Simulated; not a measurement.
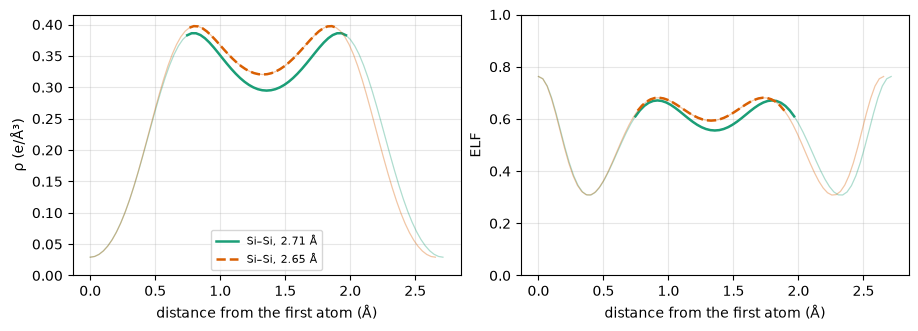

Figure 1: Si. Valence pseudo-density and ELF along straight lines between neighbouring atoms. Thin, pale parts lie inside the atomic spheres.

Space group P6₃/mmc; a cell that goes back to a database of computed crystals (as listed there, or changed since), not necessarily the ambient phase; started from the database structure prototype, which need not be the ambient phase.

All numbers below come from DFT, r2SCAN+rVV10, plane waves, PAW.

Core electrons are frozen (PAW), and the valence fields are smoothed inside the atomic spheres.

> What can be read from the curves?

Si–Si (2.71 Å): the density is about 0.29 e/Å³ at the midpoint; the ELF peaks at about 0.65 between the atoms.
Si–Si (2.65 Å): the density is about 0.32 e/Å³ at the midpoint; the ELF peaks at about 0.70 between the atoms.

The r2SCAN+rVV10 relaxation behind this (2 atoms in its input) needed 29 s (wall time) on one thread (processor not recorded). The program was a development build.
